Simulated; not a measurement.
**GeP: a changed input and its effect**

System: GeP (2 atoms in the cell).
Method of the first run: DFT PBE, scalar-relativistic, plane waves, PAW, no spin polarisation.

The structure derives from an entry of the Crystallography Open Database. Text and figures count atoms from 1; the logs count them from 0 in places.

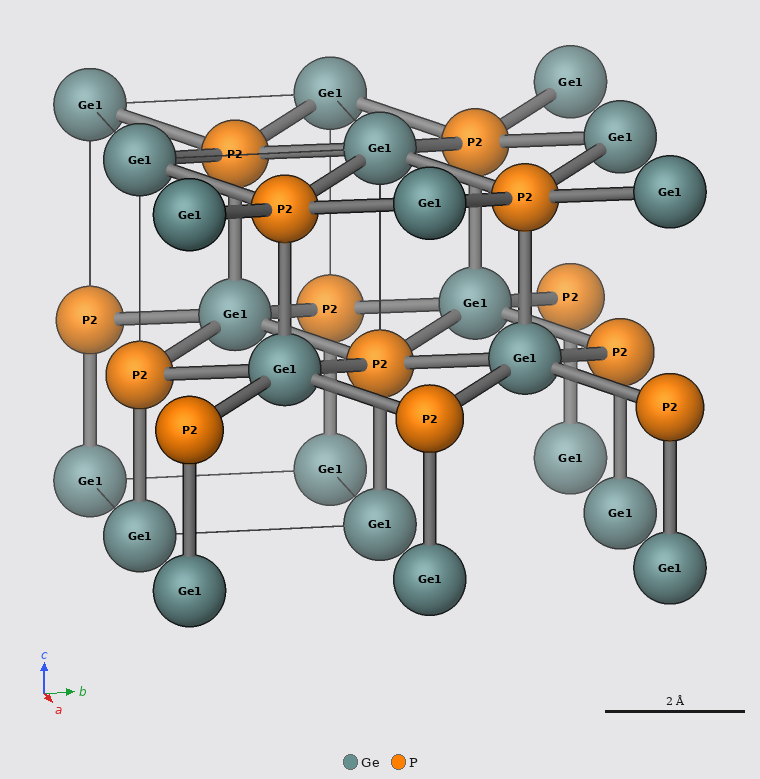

**Figure 1.** The structure (ball-and-stick view of the cell 2 times as large as that of the calculation, set on its symmetry axes, repeated 2 × 2 × 1, seen slightly off an axis; atoms are numbered from 1 in the order of the input).

**Input, the first run**
```yaml
crystal:
  lattice:
    - [-1.772, 1.772, 2.7905]
    - [1.772, -1.772, 2.7905]
    - [1.772, 1.772, -2.7905]
  atoms:
    - { symbol: Ge, position: [0.0, 0.0, 0.0] }
    - { symbol: P, position: [0.427, 0.427, 0.0] }
basis:
  ecutwfc: 420
kpoints:
  mp_grid: { grid: [8, 8, 8] }
hamiltonian:
  xc: pbe
scf:
  occupations: { method: gaussian, width: 0.1 }
output:
  forces: true
  stress: true
  eigenvalues: true
```

Hardware: 1 thread of an Arm (aarch64) CPU, shared host.

**Output, shortened to warnings, some set-up lines, iterations and results (the first run)**
```
Basis set: ecut = 420 eV, 673 PW (Γ), exchange–correlation on 54×54×54 points (8 copies of the dense FFT grid, shifted against one another)
Symmetry: 8 space group operations
k-points: 59 of 512 (time reversal used)
Initial density: superposition of atomic densities (neutral atoms: chi_scale 0, normalization atom), corrected by the library's trained network
[...]
SCF iter   1: F=—  HF=-5050.554209 eV  |F-HF|=—  |Δ(HF+E_count)|=         —  Δρ=1.20e-3  dr2=3.12e-4  ethr=1.77e-3  ⟨swp⟩=5.9  Hψ=5016  notcnv=0
SCF iter   2: F=—  HF=-5050.553723 eV  |F-HF|=—  |Δ(HF+E_count)|=   4.86e-4  Δρ=8.23e-4  dr2=1.83e-4  ethr=1.64e-6  ⟨swp⟩=2.8  Hψ=1942  notcnv=0  defer=1
SCF iter   3: F=—  HF=-5050.553775 eV  |F-HF|=—  |Δ(HF+E_count)|=   5.13e-5  Δρ=3.24e-4  dr2=3.13e-5  ethr=9.64e-7  ⟨swp⟩=2.3  Hψ=1365  notcnv=0  defer=1
SCF iter   4: F=—  HF=-5050.553772 eV  |F-HF|=—  |Δ(HF+E_count)|=   3.17e-6  Δρ=1.67e-4  dr2=5.70e-6  ethr=1.65e-7  ⟨swp⟩=2.0  Hψ=1371  notcnv=0  defer=1
SCF iter   5: F=—  HF=-5050.553771 eV  |F-HF|=—  |Δ(HF+E_count)|=   7.80e-7  Δρ=9.26e-5  dr2=1.59e-6  ethr=3.00e-8  ⟨swp⟩=2.1  Hψ=1366  notcnv=0  defer=1
SCF iter   6: F=-5050.553770 eV  HF=-5050.553770 eV  |F-HF|=1.61e-8  |Δ(HF+E_count)|=   3.72e-7  Δρ=1.31e-5  dr2=4.11e-8  ethr=5.26e-10  ⟨swp⟩=5.4  Hψ=4318  notcnv=0
SCF 1 converged in 6 iterations: F = -5050.553770 eV  dr2 = 4.11e-8
SCF converged after 6 iterations
Free energy (F): -5050.553770 eV
Harris-Foulkes:  -5050.553770 eV  (|F-HF|=1.61e-8)
Internal energy: -5050.549848 eV  (E = F + TS)
E sigma→0 (E₀):  -5050.551809 eV
Entropy (-TS):   -0.003922 eV (-1.961 meV/atom)
Fermi energy:    10.199278 eV
--- Per-component energies (eV) ---
  E_band       = -107.663568
  E_kinetic    = 181.834342
  E_local      = -2406.704403  (includes V_loc(G=0)·N_el)
  E_nonlocal   = 451.364624
  E_hartree    = 1055.009949
  E_xc         = -137.477842
  E_vxc        = -125.977853  (∫ρ·V_xc dr)
  E_paw        = -2588.058489  (= ΣΔE_a)
  E_vpaw       = -318.195434  (= ΣTr[D̂ρ^β])
  E_aug_tail   = 0.000321  (compensation charges beyond the density's cutoff)
  E_ewald      = -1606.518350
  E_smearing   = -0.003922  (= −TS)
  E_closure    = 0.000000  (closes the sum)
  Σ components = -5050.553770   (vs F -5050.553770, Δ=0.00e0)
--- Forces (eV/Å), atoms counted from 1 ---
  atom   1  Ge    -0.00000000    -0.00000000     0.03237147
  atom   2  P      0.00000000     0.00000000    -0.03236828
  max |Σ_I F_I| component: 3.19e-6 eV/Å
--- Stress (GPa, compression-positive) ---
        2.535022       0.000000      -0.000000
        0.000000       2.535022       0.000000
       -0.000000      -0.000000       3.994873
  P = ⅓ Tr σ = 3.0216 GPa (30.216 kbar)
```

The second run used a changed input.

**The two runs side by side**

| quantity | the first run | the second run |
| --- | --- | --- |
| outcome | converged | converged |
| free energy per atom (eV) | −2525.2769 | −2525.2872 |
| energy per atom, smearing taken to zero (eV) | −2525.2759 | −2525.2867 |
| gap on the mesh (eV) | 0.00 | 0.00 |
| pressure (GPa) | 3.02 | 3.06 |
| largest force (eV/Å) | 0.032 | 0.007 |
| SCF iterations | 6 | 6 |
| irreducible k-points | 59 | 349 |
| plane waves at Γ | 673 | 673 |
| wall time (shared host) | 3 s | 32 s |

What was changed in the input?

The change (lines with − go, lines with + come):
```diff
-  mp_grid: { grid: [8, 8, 8] }
+  mp_grid: { grid: [16, 16, 16] }
+  populations: true
```

The free energy of the second run is 10.4 meV per atom lower, which measures how much it depends on this numerical setting. The largest force goes from 0.032 to 0.007 eV/Å. The number of SCF iterations is the same. The irreducible k-points go from 59 to 349.

**Output, shortened to warnings, some set-up lines, iterations and results (the second run)**
```
Basis set: ecut = 420 eV, 673 PW (Γ), exchange–correlation on 54×54×54 points (8 copies of the dense FFT grid, shifted against one another)
Symmetry: 8 space group operations
k-points: 349 of 4096 (time reversal used)
Initial density: superposition of atomic densities (neutral atoms: chi_scale 0, normalization atom), corrected by the library's trained network
[...]
SCF iter   1: F=—  HF=-5050.574876 eV  |F-HF|=—  |Δ(HF+E_count)|=         —  Δρ=1.12e-3  dr2=2.35e-4  ethr=1.77e-3  ⟨swp⟩=6.0  Hψ=29744  notcnv=0
SCF iter   2: F=—  HF=-5050.574413 eV  |F-HF|=—  |Δ(HF+E_count)|=   4.63e-4  Δρ=7.92e-4  dr2=1.49e-4  ethr=1.24e-6  ⟨swp⟩=2.7  Hψ=11565  notcnv=0  defer=2
SCF iter   3: F=—  HF=-5050.574464 eV  |F-HF|=—  |Δ(HF+E_count)|=   5.14e-5  Δρ=3.21e-4  dr2=3.10e-5  ethr=7.84e-7  ⟨swp⟩=2.6  Hψ=7687  notcnv=0  defer=2
SCF iter   4: F=—  HF=-5050.574474 eV  |F-HF|=—  |Δ(HF+E_count)|=   9.54e-6  Δρ=1.54e-4  dr2=4.89e-6  ethr=1.63e-7  ⟨swp⟩=2.0  Hψ=6425  notcnv=0  defer=2
SCF iter   5: F=—  HF=-5050.574473 eV  |F-HF|=—  |Δ(HF+E_count)|=   5.53e-7  Δρ=8.21e-5  dr2=1.20e-6  ethr=2.57e-8  ⟨swp⟩=1.8  Hψ=5442  notcnv=0  defer=2
SCF iter   6: F=-5050.574473 eV  HF=-5050.574473 eV  |F-HF|=5.40e-8  |Δ(HF+E_count)|=   3.33e-7  Δρ=1.82e-5  dr2=7.38e-8  ethr=5.26e-10  ⟨swp⟩=6.2  Hψ=25108  notcnv=0
SCF 1 converged in 6 iterations: F = -5050.574473 eV  dr2 = 7.38e-8
SCF converged after 6 iterations
Free energy (F): -5050.574473 eV
Harris-Foulkes:  -5050.574473 eV  (|F-HF|=5.40e-8)
Internal energy: -5050.572225 eV  (E = F + TS)
E sigma→0 (E₀):  -5050.573349 eV
Entropy (-TS):   -0.002248 eV (-1.124 meV/atom)
Fermi energy:    10.132824 eV
--- Per-component energies (eV) ---
  E_band       = -107.681961
  E_kinetic    = 181.794123
  E_local      = -2406.682014  (includes V_loc(G=0)·N_el)
  E_nonlocal   = 451.350562
  E_hartree    = 1054.986910
  E_xc         = -137.479326
  E_vxc        = -125.978462  (∫ρ·V_xc dr)
  E_paw        = -2588.024450  (= ΣΔE_a)
  E_vpaw       = -318.133428  (= ΣTr[D̂ρ^β])
  E_aug_tail   = 0.000321  (compensation charges beyond the density's cutoff)
  E_ewald      = -1606.518350
  E_smearing   = -0.002248  (= −TS)
  E_closure    = 0.000000  (closes the sum)
  Σ components = -5050.574473   (vs F -5050.574473, Δ=0.00e0)
--- Forces (eV/Å), atoms counted from 1 ---
  atom   1  Ge    -0.00000000     0.00000000     0.00745850
  atom   2  P      0.00000000     0.00000000    -0.00745183
  max |Σ_I F_I| component: 6.67e-6 eV/Å
--- Stress (GPa, compression-positive) ---
        2.353526       0.000000      -0.000000
        0.000000       2.353526       0.000000
       -0.000000      -0.000000       4.471424
  P = ⅓ Tr σ = 3.0595 GPa (30.595 kbar)
--- Löwdin populations: 2 sites ---
  site symbol       q [e]
     0     Ge     13.9000
     1      P      5.0207
  spilling = 0.004175 (of n_electrons = 19.000000)
```
